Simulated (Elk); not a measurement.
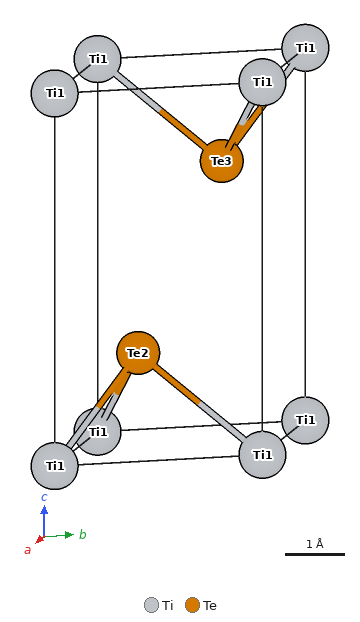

**Figure 1.** The input geometry (ball-and-stick view of the cell of the calculation, seen slightly off an axis; atoms are numbered from 1 in the order of the input). Near neighbours in the crystal (not all of them lie inside the picture): Ti has 6 Te at 2.77 Å; Te has 3 Ti at 2.77 Å.

**Single-point calculation of TiTe₂**

The run: single-point calculation of TiTe₂ (P-3m1, 3 atoms in the cell). Method and program: DFT, PBEsol, all-electron APW+lo, core hole, Dirac cores, scalar-relativistic bands, no spin polarisation (Elk 11.2.3 (patched build)).

The structure derives from an entry of the Crystallography Open Database. It belongs to a series of runs on one base structure; here: hole of 1 electron in 3d5/2 of atom 2 (Te); settings varied at random: nxlo 2.

**Standard output**
```
┌─────────────────────────────────┐
│ Elk code version 11.2.3 started │
└─────────────────────────────────┘

Info(readinput): the functional depends on the density's gradient
 twice the muffin-tin radial points are taken where nrmtscf is not given

┌──────────────────┐
│ Current task : 0 │
└──────────────────┘

Warning(gndstate): core states of species 2 leak from the muffin-tin :   0.2667882758E-03

Warning(gndstate): core states of species 3 leak from the muffin-tin :   0.4537324681E-03

┌──────────────────┐
│ Elk code stopped │
└──────────────────┘
```

**INFO.OUT (set-up, first and last loops)**
```
┌─────────────────────────┐
│ Elk code version 11.2.3 │
└─────────────────────────┘

All units are atomic (Hartree, Bohr, etc.)

┌─────────────────────────────────────────────────┐
│ Ground-state run starting from atomic densities │
└─────────────────────────────────────────────────┘

Lattice vectors :
   7.137495573       0.000000000       0.000000000
  -3.568747786       6.181252485       0.000000000
   0.000000000       0.000000000       12.27944036

Reciprocal lattice vectors :
  0.8803067187      0.5082453210      -0.000000000
   0.000000000       1.016490642       0.000000000
   0.000000000      -0.000000000      0.5116833605

Unit cell volume      :    541.7524817
Brillouin zone volume :   0.4578663168

Muffin-tin inner radius fraction :   0.1000000000E-01

Nuclei treated as point charges

Species : 1 (Ti)
 parameters loaded from : Ti.in
 name : titanium
 nuclear charge    :   -22.00000000
 electronic charge :    22.00000000
 atomic mass :    87256.20317
 muffin-tin radius :    2.380000000
 number of radial points in muffin-tin :    749
 inner part over the whole radius :   0.9201691029E-02
 number on inner part of muffin-tin    :    529
 approximate nuclear radius :   0.6805665174E-04
 number of mesh points to nuclear radius :    258
 atomic positions (lattice), magnetic fields (Cartesian) :
  1 :   0.00000000  0.00000000  0.00000000    0.00000000  0.00000000  0.00000000

Species : 2 (Te_h1)
 parameters loaded from : Te_h1.in
 name : tellurium
 nuclear charge    :   -52.00000000
 electronic charge :    52.00000000
 atomic mass :    232600.5708
 muffin-tin radius :    2.580000000
 number of radial points in muffin-tin :    897
 inner part over the whole radius :   0.9784935426E-02
 number on inner part of muffin-tin    :    645
 approximate nuclear radius :   0.8944870508E-04
 number of mesh points to nuclear radius :    338
 atomic positions (lattice), magnetic fields (Cartesian) :
  1 :   0.66666667  0.33333333  0.26280000    0.00000000  0.00000000  0.00000000

Species : 3 (Te)
 parameters loaded from : Te.in
 name : tellurium
 nuclear charge    :   -52.00000000
 electronic charge :    52.00000000
 atomic mass :    232600.5708
 muffin-tin radius :    2.580000000
 number of radial points in muffin-tin :    897
 inner part over the whole radius :   0.9784935426E-02
 number on inner part of muffin-tin    :    645
 approximate nuclear radius :   0.8944870508E-04
 number of mesh points to nuclear radius :    338
 atomic positions (lattice), magnetic fields (Cartesian) :
  1 :   0.33333333  0.66666667  0.73720000    0.00000000  0.00000000  0.00000000

Total number of atoms per unit cell :    3
Total muffin-tin volume :    200.3426978
 ratio of muffin-tin to unit cell volume :   0.3698048547

Spin treatment :
 spin-unpolarised

Number of Bravais lattice symmetries :   24
Number of crystal symmetries         :    6
Crystal has no inversion symmetry
Complex Hermitian eigensolver will be used

k-point grid :      8     8     4
k-point offset :    0.000000000       0.000000000       0.000000000
k-point set is reduced with full crystal symmetry group
Total number of k-points :       60

Muffin-tin radius times maximum |G+k| :    7.000000000
 using average radius
Maximum |G+k| for APW functions       :    2.785145889
Maximum (1/2)|G+k|²                   :    3.878518810
Maximum |G| for potential and density :    12.00000000
Constant for pseudocharge density :    8
 order of it for each species :   15  15  15
 order of it for pair densities of each species (exact exchange by exxq0 0: 15) :    8  10  10
Radial integration step length :    4

G-vector grid sizes :     28    28    48
Number of G-vectors :    15785

Maximum angular momentum used for
 APW functions            :    8
 outer part of muffin-tin :    6
 inner part of muffin-tin :    3

Total nuclear charge    :   -126.0000000
Total core charge       :    81.00000000
Total valence charge    :    45.00000000
Total excess charge     :    0.000000000
Total electronic charge :    126.0000000

Effective Wigner radius, rₛ :    1.008743118

Number of empty states         :     15
Total number of valence states :     38
Total number of core states    :     82

Third-order local-orbitals added for an l without core states : T
Total number of local-orbitals :     96

Exchange-correlation functional :     22     0     0
 PBEsol, Phys. Rev. Lett. 100, 136406 (2008)
 gradient requirement :    1
 generalised gradient approximation (GGA)

Smearing type :    3
 Fermi-Dirac
Smearing width :   0.3000000000E-02
Effective electronic temperature (K) :    947.3250744

Mixing type :    3
 Broyden mixing, J. Phys. A: Math. Gen. 17, L317 (1984)

Kohn-Sham potential initialised from atomic data

┌──────────────────────────────┐
│ Self-consistent loop started │
└──────────────────────────────┘

┌─────────────────┐
│ Loop number : 1 │
└─────────────────┘

Energies :
 Fermi                       :     0.11953005451277
 sum of occupied eigenvalues :     -8789.1771999739
 electron kinetic            :      15206.524919343
 core electron kinetic       :      14784.106574286
 Coulomb                     :     -29241.728273040
 Coulomb potential           :     -23478.648678377
 nuclear-nuclear             :     -1417.5464801564
 electron-nuclear            :     -32196.315148690
 Hartree                     :      4372.1333558058
 Madelung                    :     -17502.403933852
 xc potential                :     -517.05344094068
 exchange                    :     -378.33801752996
 correlation                 :     -7.4495296308537
 electron entropic           :    -0.22239799379146E-02
 total energy                :     -14420.993124838

Charges :
 core                        :    81.00000000
 valence                     :    45.00000000
 interstitial                :    5.959676468
 muffin-tins (core leakage)
  species : 1 (Ti)
   atom 1                    :    20.44518856     ( -0.7555871395E-06)
  species : 2 (Te_h1)
   atom 1                    :    49.64149884     (  0.2748371134E-03)
  species : 3 (Te)
   atom 1                    :    49.95363613     (  0.4664316069E-03)
 total in muffin-tins        :    120.0403235
 total calculated charge     :    125.9984008
 total charge                :    126.0000000
 error                       :   0.1599207563E-02

┌─────────────────┐
│ Loop number : 2 │
└─────────────────┘

Energies :
 Fermi                       :     0.12140093549451
 sum of occupied eigenvalues :     -8789.0803554165
 electron kinetic            :      15206.514701406
 core electron kinetic       :      14784.064573546
 Coulomb                     :     -29241.774156449
 Coulomb potential           :     -23478.646517092
 nuclear-nuclear             :     -1417.5464801564
 electron-nuclear            :     -32196.402822602
 Hartree                     :      4372.1751463086
 Madelung                    :     -17502.450897904
 xc potential                :     -516.94853973051
 exchange                    :     -378.33582792616
 correlation                 :     -7.4493993036894
 electron entropic           :    -0.22100356053250E-02
 total energy                :     -14421.046892309

Charges :
 core                        :    81.00000000
 valence                     :    45.00000000
 interstitial                :    5.961384277
 muffin-tins (core leakage)
  species : 1 (Ti)
   atom 1                    :    20.42678711     ( -0.7555874664E-06)
  species : 2 (Te_h1)
   atom 1                    :    49.65293595     (  0.2746201249E-03)
  species : 3 (Te)
   atom 1                    :    49.95889267     (  0.4662596106E-03)
 total in muffin-tins        :    120.0386157
 total calculated charge     :    125.9984027
 total charge                :    126.0000000
 error                       :   0.1597294287E-02

RMS change in Kohn-Sham potential (target) :   0.1745269261     (  0.1000000000E-05)
Absolute change in total energy (target)   :   0.5376747136E-01 (  0.1000000000E-04)

[... loops left out ...]

┌──────────────────┐
│ Loop number : 18 │
└──────────────────┘

Energies :
 Fermi                       :     0.25466537503592
 sum of occupied eigenvalues :     -8775.3967814738
 electron kinetic            :      15209.507594200
 core electron kinetic       :      14784.344155814
 Coulomb                     :     -29243.731506172
 Coulomb potential           :     -23477.795935456
 nuclear-nuclear             :     -1417.5464801564
 electron-nuclear            :     -32201.081600977
 Hartree                     :      4374.8965749619
 Madelung                    :     -17504.833538444
 xc potential                :     -507.10844021830
 exchange                    :     -378.42673883152
 correlation                 :     -7.4480526054846
 electron entropic           :    -0.21752129309932E-02
 total energy                :     -14420.100878621

Charges :
 core                        :    81.00000000
 valence                     :    45.00000000
 interstitial                :    5.893100262
 muffin-tins (core leakage)
  species : 1 (Ti)
   atom 1                    :    20.25424170     ( -0.7556046011E-06)
  species : 2 (Te_h1)
   atom 1                    :    49.88533573     (  0.2667882773E-03)
  species : 3 (Te)
   atom 1                    :    49.96732231     (  0.4537324697E-03)
 total in muffin-tins        :    120.1068997
 total calculated charge     :    125.9984648
 total charge                :    126.0000000
 error                       :   0.1535213515E-02

RMS change in Kohn-Sham potential (target) :   0.1258451875E-07 (  0.1000000000E-05)
Absolute change in total energy (target)   :   0.2618016879E-05 (  0.1000000000E-04)

Convergence targets achieved

┌──────────────────┐
│ Loop number : 19 │
└──────────────────┘

Energies :
 Fermi                       :     0.25466537307356
 sum of occupied eigenvalues :     -8775.3967817315
 electron kinetic            :      15209.507594112
 core electron kinetic       :      14784.344155779
 Coulomb                     :     -29243.731506043
 Coulomb potential           :     -23477.795935343
 nuclear-nuclear             :     -1417.5464801564
 electron-nuclear            :     -32201.081600819
 Hartree                     :      4374.8965749323
 Madelung                    :     -17504.833538371
 xc potential                :     -507.10844050036
 exchange                    :     -378.42673882187
 correlation                 :     -7.4480526055444
 electron entropic           :    -0.21752129181834E-02
 total energy                :     -14420.100878571

Charges :
 core                        :    81.00000000
 valence                     :    45.00000000
 interstitial                :    5.893100264
 muffin-tins (core leakage)
  species : 1 (Ti)
   atom 1                    :    20.25424167     ( -0.7556042050E-06)
  species : 2 (Te_h1)
   atom 1                    :    49.88533574     (  0.2667882758E-03)
  species : 3 (Te)
   atom 1                    :    49.96732233     (  0.4537324681E-03)
 total in muffin-tins        :    120.1068997
 total calculated charge     :    125.9984648
 total charge                :    126.0000000
 error                       :   0.1535213436E-02

┌──────────────────────────────┐
│ Self-consistent loop stopped │
└──────────────────────────────┘

Warning : core states of species 2 leak from the muffin-tin :   0.2667882758E-03

Warning : core states of species 3 leak from the muffin-tin :   0.4537324681E-03

Wrote STATE.OUT
```

**File EVALCORE.OUT**
```
Species :    1 (Ti), atom :    1
 n =  1, l =  0, k =  1 :   -178.2458774
 n =  2, l =  0, k =  1 :   -19.26929806
 n =  2, l =  1, k =  1 :   -16.01827436
 n =  2, l =  1, k =  2 :   -15.80651599

Species :    2 (Te_h1), atom :    1
 n =  1, l =  0, k =  1 :   -1162.264150
 n =  2, l =  0, k =  1 :   -179.3525842
 n =  2, l =  1, k =  1 :   -168.1538468
 n =  2, l =  1, k =  2 :   -158.0723626
 n =  3, l =  0, k =  1 :   -36.24035480
 n =  3, l =  1, k =  1 :   -31.66298596
 n =  3, l =  1, k =  2 :   -29.75013949
 n =  3, l =  2, k =  2 :   -21.72730279
 n =  3, l =  2, k =  3 :   -21.32396102
 n =  4, l =  0, k =  1 :   -6.070232888
 n =  4, l =  1, k =  1 :   -4.463495861
 n =  4, l =  1, k =  2 :   -4.084813290

Species :    3 (Te), atom :    1
 n =  1, l =  0, k =  1 :   -1160.509415
 n =  2, l =  0, k =  1 :   -177.5448118
 n =  2, l =  1, k =  1 :   -166.3390213
 n =  2, l =  1, k =  2 :   -156.2593067
 n =  3, l =  0, k =  1 :   -34.97065720
 n =  3, l =  1, k =  1 :   -30.36299128
 n =  3, l =  1, k =  2 :   -28.48449009
 n =  3, l =  2, k =  2 :   -20.35062102
 n =  3, l =  2, k =  3 :   -19.95763613
 n =  4, l =  0, k =  1 :   -5.585609477
 n =  4, l =  1, k =  1 :   -4.001881238
 n =  4, l =  1, k =  2 :   -3.643999549
```

**File LINENGY.OUT**
```
Species : 1 (Ti), atom : 1
 APW functions :
  l = 0, energy derivative = 0 :   0.1500000000
  l = 1, energy derivative = 0 :   0.1500000000
  l = 2, energy derivative = 0 :   0.1500000000
  l = 3, energy derivative = 0 :   0.1500000000
  l = 4, energy derivative = 0 :   0.1500000000
  l = 5, energy derivative = 0 :   0.1500000000
  l = 6, energy derivative = 0 :   0.1500000000
  l = 7, energy derivative = 0 :   0.1500000000
  l = 8, energy derivative = 0 :   0.1500000000
 local-orbital functions :
  l.o. = 1, l = 0, energy derivative = 0 :   0.1500000000
  l.o. = 1, l = 0, energy derivative = 1 :   0.1500000000
  l.o. = 2, l = 1, energy derivative = 0 :   0.1500000000
  l.o. = 2, l = 1, energy derivative = 1 :   0.1500000000
  l.o. = 3, l = 2, energy derivative = 0 :   0.1500000000
  l.o. = 3, l = 2, energy derivative = 1 :   0.1500000000
  l.o. = 4, l = 0, energy derivative = 0 :   0.1500000000
  l.o. = 4, l = 0, energy derivative = 0 :   -1.855799062
  l.o. = 5, l = 1, energy derivative = 0 :   0.1500000000
  l.o. = 5, l = 1, energy derivative = 0 :  -0.9839854745
  l.o. = 6, l = 2, energy derivative = 0 :   0.1500000000
  l.o. = 6, l = 2, energy derivative = 1 :   0.1500000000
  l.o. = 6, l = 2, energy derivative = 2 :   0.1500000000
  l.o. = 7, l = 3, energy derivative = 0 :   0.1500000000
  l.o. = 7, l = 3, energy derivative = 1 :   0.1500000000
  l.o. = 8, l = 4, energy derivative = 0 :   0.1500000000
  l.o. = 8, l = 4, energy derivative = 1 :   0.1500000000

Species : 2 (Te_h1), atom : 1
 APW functions :
  l = 0, energy derivative = 0 :   0.1500000000
  l = 1, energy derivative = 0 :   0.1500000000
  l = 2, energy derivative = 0 :   0.1500000000
  l = 3, energy derivative = 0 :   0.1500000000
  l = 4, energy derivative = 0 :   0.1500000000
  l = 5, energy derivative = 0 :   0.1500000000
  l = 6, energy derivative = 0 :   0.1500000000
  l = 7, energy derivative = 0 :   0.1500000000
  l = 8, energy derivative = 0 :   0.1500000000
 local-orbital functions :
  l.o. = 1, l = 0, energy derivative = 0 :   0.1500000000
  l.o. = 1, l = 0, energy derivative = 1 :   0.1500000000
  l.o. = 2, l = 1, energy derivative = 0 :   0.1500000000
  l.o. = 2, l = 1, energy derivative = 1 :   0.1500000000
  l.o. = 3, l = 2, energy derivative = 0 :   0.1500000000
  l.o. = 3, l = 2, energy derivative = 1 :   0.1500000000
  l.o. = 4, l = 2, energy derivative = 0 :   0.1500000000
  l.o. = 4, l = 2, energy derivative = 0 :   -1.462385938
  l.o. = 5, l = 0, energy derivative = 0 :   0.1500000000
  l.o. = 5, l = 0, energy derivative = 0 :  -0.1099230571
  l.o. = 6, l = 3, energy derivative = 0 :   0.1500000000
  l.o. = 6, l = 3, energy derivative = 1 :   0.1500000000
  l.o. = 7, l = 4, energy derivative = 0 :   0.1500000000
  l.o. = 7, l = 4, energy derivative = 1 :   0.1500000000

Species : 3 (Te), atom : 1
 APW functions :
  l = 0, energy derivative = 0 :   0.1500000000
  l = 1, energy derivative = 0 :   0.1500000000
  l = 2, energy derivative = 0 :   0.1500000000
  l = 3, energy derivative = 0 :   0.1500000000
  l = 4, energy derivative = 0 :   0.1500000000
  l = 5, energy derivative = 0 :   0.1500000000
  l = 6, energy derivative = 0 :   0.1500000000
  l = 7, energy derivative = 0 :   0.1500000000
  l = 8, energy derivative = 0 :   0.1500000000
 local-orbital functions :
  l.o. = 1, l = 0, energy derivative = 0 :   0.1500000000
  l.o. = 1, l = 0, energy derivative = 1 :   0.1500000000
  l.o. = 2, l = 1, energy derivative = 0 :   0.1500000000
  l.o. = 2, l = 1, energy derivative = 1 :   0.1500000000
  l.o. = 3, l = 2, energy derivative = 0 :   0.1500000000
  l.o. = 3, l = 2, energy derivative = 1 :   0.1500000000
  l.o. = 4, l = 2, energy derivative = 0 :   0.1500000000
  l.o. = 4, l = 2, energy derivative = 0 :   -1.086202434
  l.o. = 5, l = 0, energy derivative = 0 :   0.1500000000
  l.o. = 5, l = 0, energy derivative = 0 :   0.3840159583E-01
  l.o. = 6, l = 3, energy derivative = 0 :   0.1500000000
  l.o. = 6, l = 3, energy derivative = 1 :   0.1500000000
  l.o. = 7, l = 4, energy derivative = 0 :   0.1500000000
  l.o. = 7, l = 4, energy derivative = 1 :   0.1500000000
```

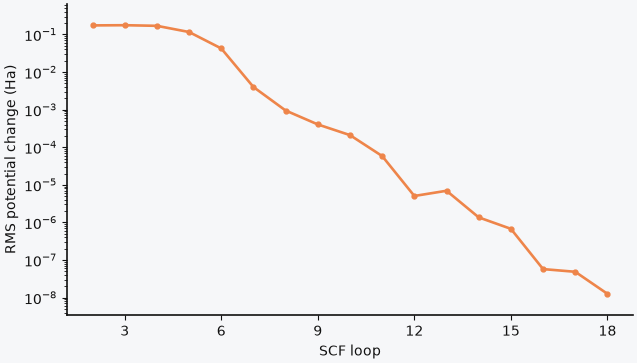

**Figure 2.** Convergence of the self-consistent field: RMS potential change against the SCF loop. The residual falls almost steadily, with no more than small rises.

The run was set up as follows.

**Input (elk.in)**
```
tasks
  0

xctype
  22

rgkmax
  7.0

gmaxvr
  12.0

lmaxapw
  8

lmaxo
  6

lmaxi
  3

nrmtscf
  1.5

nempty
  5

epspot
  1e-06

epsengy
  1e-05

maxscl
  120

lradstp
  4

swidth
  0.003

nxlo
  2

sppath
  './'

avec
  7.13749557271 0.00000000000 0.00000000000
  -3.56874778636 6.18125248538 0.00000000000
  0.00000000000 0.00000000000 12.27944035782

atoms
  3
  'Ti.in'
  1
  0.000000000000 0.000000000000 0.000000000000   0.000 0.000 0.000
  'Te_h1.in'
  1
  0.666666667000 0.333333333000 0.262800000000   0.000 0.000 0.000
  'Te.in'
  1
  0.333333333000 0.666666667000 0.737200000000   0.000 0.000 0.000

ngridk
  8 8 4
```

Launched with:
```bash
OMP_NUM_THREADS=1 elk
```

**Results in brief**

- outcome: converged
- space group (tolerance 0.01 Å): P-3m1 (164)
- total energy: −14420.100879 hartree
- Fermi energy: 0.254665 hartree
- hardware: 1 thread of Arm Neoverse V1, 24 GiB of memory available, shared host
- wall time: 73 s
- peak memory: 0.07 GiB

Settings noted for this run: hole of 1 electron in 3d5/2 of atom 2 (Te); settings drawn wide: nxlo 2. Warnings of the run: core states of species 2 leak from the muffin-tin; core states of species 3 leak from the muffin-tin.
